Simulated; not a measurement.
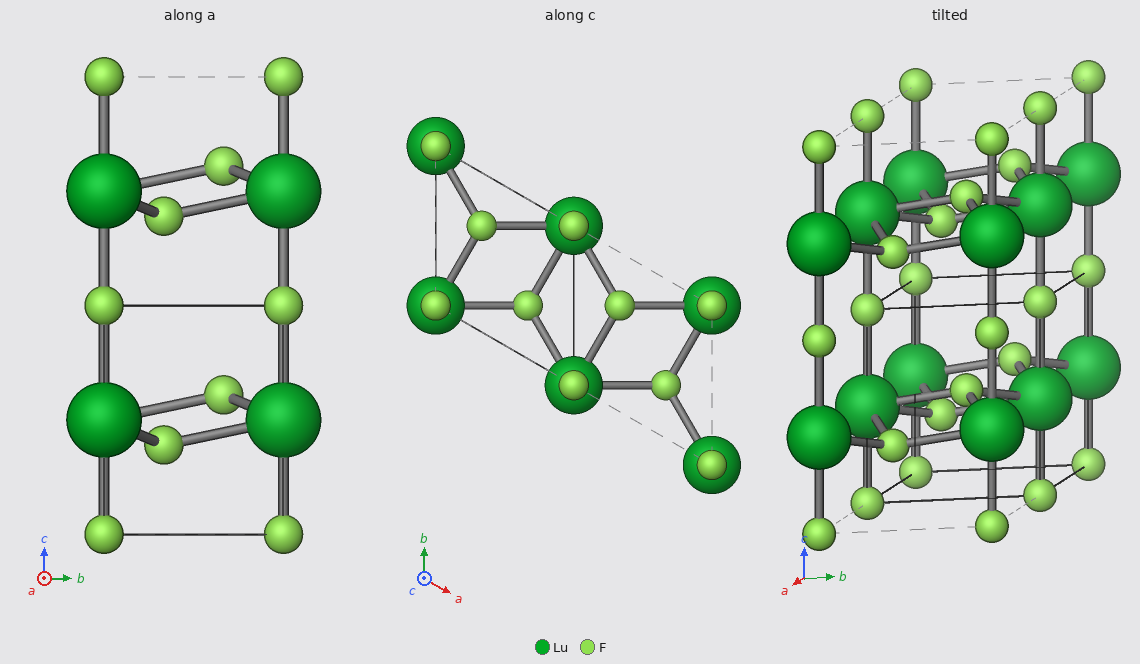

An orthographic ball-and-stick view of the structure, along the a axis, along the c axis and slightly off an axis. Solid lines give the conventional unit cell, repeated here 2×1×2 times. Cell: a = 3.866 Å, b = 3.866 Å, c = 4.268 Å, α = 90.00°, β = 90.00°, γ = 120.00°.

- Formula: LuF3.
- Its lattice is primitive hexagonal, its space group P-3m1 (No. 164).
- Content of the cell: 1 Lu, 3 F (Z = 1).
- The coordination shell of Lu holds eight F in a distorted cubic arrangement at about 2.1 to 2.3 Å. F takes two kinds of site: 2d with three Lu at about 2.3 Å; 1a with two Lu in a linear arrangement at about 2.1 Å.
- The bonds build a three-dimensional framework.

The structure was taken from a structure listed in the Materials Project. Earlier steps of the study may have refined or changed the cell and positions. The program was used for an electronic-structure calculation on it.

Time and hardware: the r2SCAN single point behind this (4 atoms in its input) needed 12 s of wall time on 2 threads of Arm Neoverse V2, with a peak memory of 0.54 GiB. The host was shared, so the time is rough. The program was a development build.
